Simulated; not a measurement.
**Geometry relaxation, with input and output: InGaN₂**

The run: geometry relaxation of InGaN₂ (4 atoms in the cell). Method and program: DFT PBEsol, scalar-relativistic, plane waves, PAW, no spin polarisation.

The structure derives from a Materials Project entry. It belongs to a series of runs on one base structure; here: cell and atoms relaxed tightly for response.

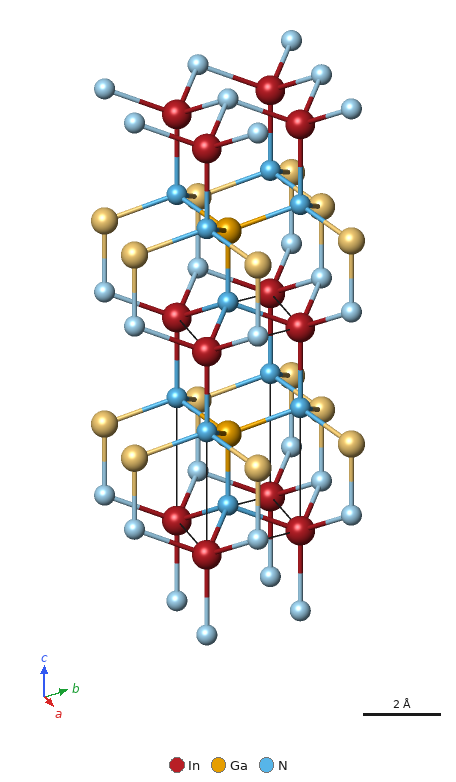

Figure 1. The starting structure (ball-and-stick view of the cell of the calculation, repeated 1 × 1 × 2, seen slightly off an axis; neighbours outside the cell are drawn fainter). An atom can appear more than once, as a periodic image.

Key numbers

| quantity | value |
| --- | --- |
| outcome | converged |
| space group (tolerance 0.01 Å) | P3m1 (156) |
| electrons treated | 36 |
| free energy | −10026.4223 eV |
| Fermi energy | 9.660 eV |
| gap on the k-point mesh | 0.31 eV |
| pressure | 0.00 GPa |
| final volume | 53.57 Å³ |
| largest force (length of the vector) at the end | 0.001 eV/Å |
| final cell | a = 3.354 Å, b = 3.354 Å, c = 5.500 Å, α = 90.00°, β = 90.00°, γ = 120.00° |
| hardware | 1 thread of Intel Xeon (Sapphire Rapids), 192 GiB of memory available, shared host |
| wall time | 28 s |
| peak memory | 0.49 GiB |

Input file
```yaml
crystal:
  lattice:
    - [3.3535558111, 0.0, 0.0]
    - [-1.6767779056, 2.9042645255, 0.0]
    - [0.0, 0.0, 5.4997131162]
  atoms:
    - { symbol: In, position: [0.0, 0.0, 0.9971100051] }
    - { symbol: Ga, position: [0.6666666667, 0.3333333333, 0.4959163618] }
    - { symbol: "N", position: [0.6666666667, 0.3333333333, 0.1460088809] }
    - { symbol: "N", position: [0.0, 0.0, 0.6025637522] }
basis:
  ecutwfc: 420
kpoints:
  mp_grid: { grid: [12, 12, 6] }
hamiltonian:
  xc: pbesol
scf:
  occupations: { method: fixed }
output:
  forces: true
  stress: true
  eigenvalues: true
  write_density: true
  write_potential: true
  elf: true
  volumetric_format: npy
relax:
  adjacent_minimum: "off"
  f_tol: 0.001
  max_steps: 60
  cell: { stress_tol: 0.01 }
```

Launched with:
```bash
dft run input.yaml --threads 1 --pin off --max-ram 3072MiB --backend cpu --events-out ev --progress --plain --runs-dir out
```

Log
```
Engine: dft, x86_64-unknown-linux-gnu
Pseudopotentials: kind: paw
Pseudopotential: In, paw, valence charge 13, recommended cutoff 420 eV (normal), In.paw
Pseudopotential: Ga, paw, valence charge 13, recommended cutoff 420 eV (normal), Ga.paw
Pseudopotential: N, paw, valence charge 5, recommended cutoff 420 eV (normal), N.paw
Functional definition: PBEsol
  exchange = pbesol_x
  correlation = pbesol_c
Crystal: 4 atoms, lattice volume = 53.565 Å³
Basis set: ecut = 420 eV, 1087 PW (Γ), exchange–correlation on 48×48×80 points (8 copies of the dense FFT grid, shifted against one another)
Bands: 22, of which v1, the nominal top of the filled ones, is band 18 counted from 1 (17 counted from 0)
Symmetry: 6 space group operations
Space group: P3m1 (ITA 156), of the structure as read, at distance tolerance 3.8e-5 Å
k-points: 100 of 864 (time reversal used)
Non-local potential: In, projectors of the file, l = 0: 2, l = 1: 2, l = 2: 2, l = 3: 2
Non-local potential: Ga, projectors of the file, l = 0: 2, l = 1: 2, l = 2: 3, l = 3: 1
Non-local potential: N, projectors of the file, l = 0: 2, l = 1: 2, l = 2: 1
PAW form: soft (Blöchl's): semilocal exchange-correlation on the pseudo side does not see the compensation charge
PAW frozen core: In, regenerated for the run's functional, and the local potential with it (the file was generated under x = pbe(κ = 0.804, μ = 0.2195149727645171), c = pbe(β = 0.06672455060314922))
PAW frozen core: Ga, regenerated for the run's functional, and the local potential with it (the file was generated under x = pbe(κ = 0.804, μ = 0.2195149727645171), c = pbe(β = 0.06672455060314922))
PAW frozen core: N, regenerated for the run's functional, and the local potential with it (the file was generated under x = pbe(κ = 0.804, μ = 0.2195149727645171), c = pbe(β = 0.06672455060314922))
PAW one-centre angular grid: In, 590 points (default); XC on 64 Gauss nodes
PAW one-centre angular grid: Ga, 590 points (default); XC on 64 Gauss nodes
PAW one-centre angular grid: N, 110 points (default); XC on 64 Gauss nodes
Initial density: superposition of atomic densities (neutral atoms: chi_scale 0, normalization atom), corrected by the library's trained network
Initial wavefunctions: pseudopotential atomic-orbital guess
Functional: x = pbesol(κ = 0.804, μ = 0.12345679012345678), c = pbesol(β = 0.046)
SCF iter   1: F=—  HF=-10026.450915 eV  |F-HF|=—  |Δ(HF+E_count)|=         —  Δρ=1.37e-2  dr2=1.07e-1  ethr=1.77e-3  ⟨swp⟩=4.8  Hψ=8006  notcnv=0  defer=189
preconditioner: auto → Resta (q_TF=auto, 2.553 Å⁻¹)  ε∞=4.9  [insulator: Δε(μ)=0.205 eV  Ē_g=15.472 eV  n_scr=22 (ndim 8)  ℏωp=30.4 eV  f_vac=0.010  ε∞_Penn≈4.9]
SCF iter   2: F=—  HF=-10026.422752 eV  |F-HF|=—  |Δ(HF+E_count)|=   2.82e-2  Δρ=2.27e-3  dr2=2.20e-3  ethr=2.97e-4  ⟨swp⟩=2.0  Hψ=3544  notcnv=0  defer=197
SCF iter   3: F=—  HF=-10026.422376 eV  |F-HF|=—  |Δ(HF+E_count)|=   3.76e-4  Δρ=1.05e-3  dr2=5.41e-4  ethr=6.12e-6  ⟨swp⟩=2.0  Hψ=3475  notcnv=0  defer=200
SCF iter   4: F=—  HF=-10026.422348 eV  |F-HF|=—  |Δ(HF+E_count)|=   2.76e-5  Δρ=4.11e-4  dr2=1.06e-4  ethr=1.50e-6  ⟨swp⟩=2.6  Hψ=4043  notcnv=0  defer=181
SCF iter   5: F=—  HF=-10026.422341 eV  |F-HF|=—  |Δ(HF+E_count)|=   6.98e-6  Δρ=1.59e-4  dr2=1.35e-5  ethr=2.95e-7  ⟨swp⟩=2.0  Hψ=3799  notcnv=0  defer=3
SCF iter   6: F=—  HF=-10026.422345 eV  |F-HF|=—  |Δ(HF+E_count)|=   3.75e-6  Δρ=4.72e-5  dr2=1.14e-6  ethr=3.76e-8  ⟨swp⟩=2.0  Hψ=3724  notcnv=0
SCF iter   7: F=—  HF=-10026.422346 eV  |F-HF|=—  |Δ(HF+E_count)|=   8.55e-7  Δρ=1.53e-5  dr2=1.30e-7  ethr=3.17e-9  ⟨swp⟩=2.0  Hψ=3849  notcnv=0
SCF iter   8: F=-10026.422346 eV  HF=-10026.422346 eV  |F-HF|=4.42e-9  |Δ(HF+E_count)|=   3.78e-8  Δρ=5.54e-6  dr2=1.42e-8  ethr=2.78e-10  ⟨swp⟩=10.0  Hψ=17296  notcnv=0
SCF 1 converged in 8 iterations: F = -10026.422346 eV  dr2 = 1.42e-8
  greatest PAW one-centre occupation: 0.995 electrons in one spin orbital (limit 2), on the Ga atom at site 1 (counted from 0), in its partial waves of l = 2
relax step   1: F+E_penalty+E_count = -10026.42234584 eV  Δ(F+E_penalty+E_count) = +0.000e0 eV  max|allowed force component| = 9.283e-4 eV/Å  Δτ_max = 0.0000 Å  P = +0.002 GPa  Ω = 53.565 Å³  (8 SCF iters, dr2 threshold 1.00e-7 eV, accepted)
Initial density: handed on by an earlier stage of this run
Initial wavefunctions: pseudopotential atomic-orbital guess (no wavefunctions were taken with the density)
iter 1 solved again at ethr=2.15e-8 eV; its pass at ethr=3.10e-3 eV (dr2=7.76e-6 eV) is discarded
SCF iter   1: F=—  HF=-10026.422345 eV  |F-HF|=—  |Δ(HF+E_count)|=         —  Δρ=5.63e-6  dr2=1.43e-8  ethr=2.15e-8  ⟨swp⟩=3.8  Hψ=14663  notcnv=0  defer=200
preconditioner: auto → Resta (q_TF=auto, 2.553 Å⁻¹)  ε∞=4.9  [insulator: Δε(μ)=0.309 eV  Ē_g=15.497 eV  n_scr=22 (ndim 8)  ℏωp=30.4 eV  f_vac=0.007  ε∞_Penn≈4.9]
SCF iter   2: F=—  HF=-10026.422346 eV  |F-HF|=—  |Δ(HF+E_count)|=   1.30e-6  Δρ=3.11e-6  dr2=6.29e-9  ethr=3.96e-11  ⟨swp⟩=2.1  Hψ=4006  notcnv=0  defer=50
SCF iter   3: F=—  HF=-10026.422346 eV  |F-HF|=—  |Δ(HF+E_count)|=   3.70e-9  Δρ=1.77e-6  dr2=1.80e-9  ethr=1.75e-11  ⟨swp⟩=2.0  Hψ=3476  notcnv=0  defer=50
SCF iter   4: F=—  HF=-10026.422346 eV  |F-HF|=—  |Δ(HF+E_count)|=  7.24e-10  Δρ=4.09e-7  dr2=7.99e-11  ethr=5.00e-12  ⟨swp⟩=2.0  Hψ=3819  notcnv=0  defer=50
SCF iter   5: F=—  HF=-10026.422346 eV  |F-HF|=—  |Δ(HF+E_count)|=  2.91e-11  Δρ=2.72e-7  dr2=4.35e-11  ethr=1.00e-12  ⟨swp⟩=2.5  Hψ=3427  notcnv=0  defer=50
SCF iter   6: F=—  HF=-10026.422346 eV  |F-HF|=—  |Δ(HF+E_count)|=  5.46e-12  Δρ=7.45e-8  dr2=2.51e-12  ethr=1.00e-12  ⟨swp⟩=1.0  Hψ=2200  notcnv=0  defer=50
SCF iter   7: F=-10026.422346 eV  HF=-10026.422346 eV  |F-HF|=3.64e-12  |Δ(HF+E_count)|=  1.82e-12  Δρ=1.85e-8  dr2=2.23e-13  ethr=1.00e-12  ⟨swp⟩=7.4  Hψ=11386  notcnv=0
SCF 2 converged in 7 iterations: F = -10026.422346 eV  dr2 = 2.23e-13
relax step   2: F+E_penalty+E_count = -10026.42234585 eV  Δ(F+E_penalty+E_count) = -4.211e-9 eV  max|allowed force component| = 9.409e-4 eV/Å  Δτ_max = 0.0000 Å  P = +0.002 GPa  Ω = 53.565 Å³  stress off target by 3.46e-3 GPa  SCF on the basis re-selected at this cell (its energy is not comparable with the rows above)  (7 SCF iters)
```

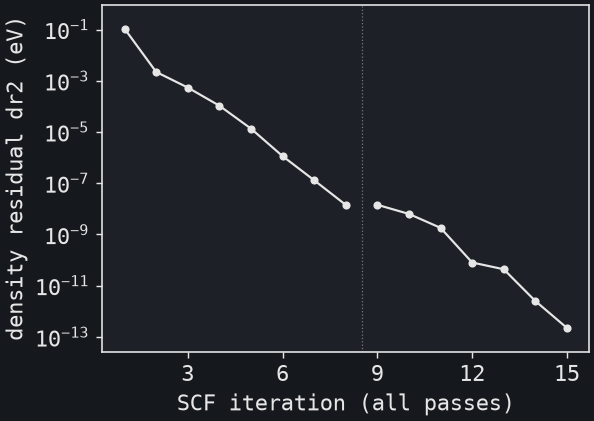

Figure 2. Convergence of the self-consistent field: density residual dr2 against the SCF iteration. The dotted lines part the SCF passes of the relaxation: geometry steps, rejected trials and re-solves on a re-selected basis. The passes take 8 and 7 iterations.

```
basis re-selected at this cell: Δ(F+E_penalty+E_count) = -4.211e-9 eV, ΔP = +0.000 GPa vs the last step (what re-selecting the basis moved, of the pressure what is left beyond the Pulay correction that the steps carried, after the strain that the cell walked since its last selection, with what the two solves' SCF thresholds leave and, on support functions, any second-order correction that the steps lacked; it is no measure of the basis error at this ecutwfc). This SCF's stress stands 3.46e-3 GPa from its target on what of the cell is left free (relax.cell.stress_tol is 1.00e-2 GPa) and its largest allowed force component is 9.41e-4 eV/Å (relax.f_tol is 1.00e-3 eV/Å): within both
SCF converged after 7 iterations
Free energy (F): -10026.422346 eV
Harris-Foulkes:  -10026.422346 eV  (|F-HF|=3.64e-12)
Internal energy: -10026.422346 eV  (E = F + TS)
E sigma→0 (E₀):  -10026.422346 eV
Fermi energy:    9.660087 eV
--- Per-component energies (eV) ---
  E_band       = -10.547263
  E_kinetic    = 619.664255
  E_local      = -3248.579393  (includes V_loc(G=0)·N_el)
  E_nonlocal   = 891.980544
  E_hartree    = 1399.427992
  E_xc         = -399.269783
  E_vxc        = -308.115733  (∫ρ·V_xc dr)
  E_paw        = -6285.803873  (= ΣΔE_a)
  E_vpaw       = -764.353067  (= ΣTr[D̂ρ^β])
  E_aug_tail   = 0.000139  (compensation charges beyond the density's cutoff)
  E_ewald      = -3004.997306
  E_core_change = 1.155078  (= ΣΔE_core)
  E_smearing   = -0.000000  (= −TS)
  E_closure    = 0.000000  (closes the sum)
  Σ components = -10026.422346   (vs F -10026.422346, Δ=0.00e0)
--- Forces (eV/Å), atoms counted from 1 ---
  atom   1  In     0.00000000    -0.00000000    -0.00094093
  atom   2  Ga    -0.00000000     0.00000000    -0.00049042
  atom   3  N      0.00000000    -0.00000000     0.00079301
  atom   4  N      0.00000000     0.00000000     0.00063839
  max |Σ_I F_I| component: 4.94e-8 eV/Å
--- Stress (GPa, compression-positive) ---
        0.003457       0.000000       0.000000
        0.000000       0.003457      -0.000000
        0.000000      -0.000000      -0.001364
  P = ⅓ Tr σ = 0.0018 GPa (0.018 kbar)
--- Band table (eV; the first three rows and the last of 100) ---
  k-point 0: bands = ["-5.7166", "-5.3666", "-4.0519", "-4.0519", "-3.9882", "-3.8894", "-3.8894", "-3.7063", "-3.7063", "-3.3004", "-3.3004", "-2.0228", "2.9735", "8.4283", "8.4283", "9.3297", "9.6601", "9.6601", "9.9695", "12.9373", "17.0862", "18.6709"]
  k-point 1: bands = ["-5.6763", "-5.3559", "-4.0521", "-4.0521", "-3.9457", "-3.8930", "-3.8930", "-3.7018", "-3.7018", "-3.3014", "-3.3014", "-2.2893", "3.4050", "8.3965", "8.4784", "8.4784", "9.6053", "9.6053", "10.8150", "12.9402", "16.8879", "18.6764"]
  k-point 2: bands = ["-5.5950", "-5.3305", "-4.0524", "-4.0524", "-3.9002", "-3.9002", "-3.7898", "-3.6929", "-3.6929", "-3.3035", "-3.3035", "-2.8461", "4.4452", "7.1354", "8.5955", "8.5955", "9.4767", "9.4767", "11.7477", "12.9150", "16.4268", "18.4757"]
  k-point 99: bands = ["-5.5194", "-5.1197", "-3.9684", "-3.9377", "-3.9355", "-3.8793", "-3.5869", "-3.4983", "-3.4099", "-3.3666", "-1.9838", "-1.1366", "3.5359", "4.2505", "5.5361", "6.0937", "7.8324", "8.3702", "14.9778", "15.0117", "15.4444", "16.6791"]
--- Relaxed structure (1 steps of the walk, 1 accepted, 1 SCFs on fresh bases) ---
  F+E_penalty+E_count = -10026.42234585 eV   max|allowed force component| = 9.409e-4 eV/Å   (the final SCF, on the basis selected at the relaxed cell)
  cell:  # Å, volume = 53.5651 Å³
    - [3.3535558111453057, 2.886745095542053e-11, 0.0]
    - [-1.676777905597653, 2.9042645254463304, 0.0]
    - [0.0, 0.0, 5.4997131162]
  atoms:
    - { symbol: In, position: [-3.7007434155248937e-17, 4.484155085839415e-44, 0.9971100050999999] }
    - { symbol: Ga, position: [0.6666666666666665, 0.33333333333333326, 0.4959163618] }
    - { symbol: N, position: [0.6666666666666665, 0.33333333333333326, 0.14600888089999997] }
    - { symbol: N, position: [-3.7007434155248937e-17, 4.484155085839415e-44, 0.6025637522] }
```

Trajectory as extended XYZ (Å, eV, eV/Å), 2 frames, from step=1 to step=2
```
4
Lattice="3.3536 0.0000 0.0000 -1.6768 2.9043 0.0000 0.0000 0.0000 5.4997" Properties=species:S:1:pos:R:3:forces:R:3 step=1 energy=-10026.42235 pressure_GPa=0.00
In    0.0000    0.0000    5.4838    0.0000   0.0000  -0.0009
Ga    1.6768    0.9681    2.7274    0.0000   0.0000  -0.0005
N     1.6768    0.9681    0.8030    0.0000   0.0000   0.0008
N     0.0000    0.0000    3.3139    0.0000   0.0000   0.0007
4
Lattice="3.3536 0.0000 0.0000 -1.6768 2.9043 0.0000 0.0000 0.0000 5.4997" Properties=species:S:1:pos:R:3:forces:R:3 step=2 energy=-10026.42235 pressure_GPa=0.00
In    0.0000    0.0000    5.4838    0.0000   0.0000  -0.0009
Ga    1.6768    0.9681    2.7274    0.0000   0.0000  -0.0005
N     1.6768    0.9681    0.8030    0.0000   0.0000   0.0008
N     0.0000    0.0000    3.3139    0.0000   0.0000   0.0006
```

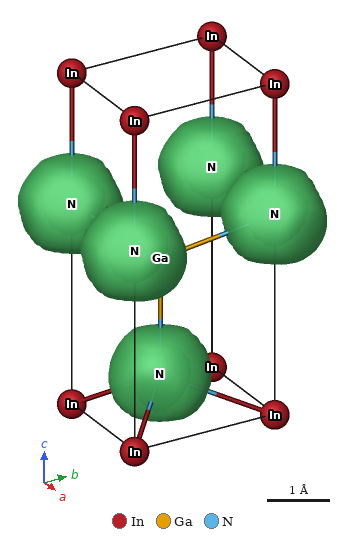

Figure 3. Isosurface of the ELF at 0.75 (green), seen slightly off an axis. Core shells and regions of very low density are left out. Sticks mark near contacts. The outline is the cell set on symmetry axes. Profiles from the grid: Ga–N (1.92 Å): the ELF is about 0.50 at the midpoint. In–N (2.10 Å): the ELF is about 0.25 at the midpoint. The fields are those of the smooth PAW valence density.

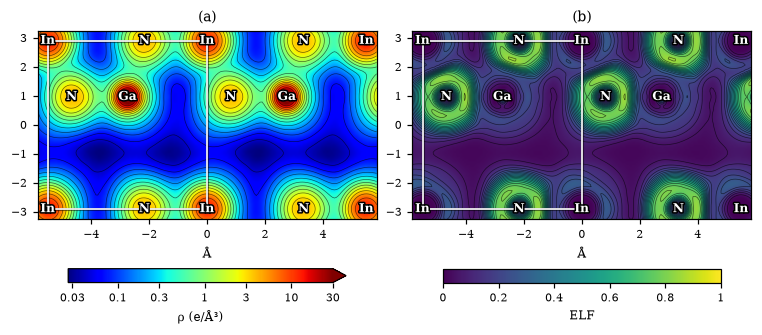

Figure 4. (a) valence pseudo-density; (b) ELF on the (110) plane of the conventional cell. Ga–N (1.92 Å): ρ at the midpoint is about 0.81 e/Å³; the ELF is about 0.50 at the midpoint. In–N (2.10 Å): the density is about 0.65 e/Å³ at the midpoint; the ELF is about 0.25 at the midpoint. Ga–N (2.02 Å): ρ is about 0.64 e/Å³ halfway; the ELF is about 0.45 at the midpoint. In–N (2.17 Å): ρ at the midpoint is about 0.57 e/Å³; the ELF is about 0.25 at the midpoint. Away from the nuclei the density in this plane falls to 0.03 e/Å³ at its lowest.
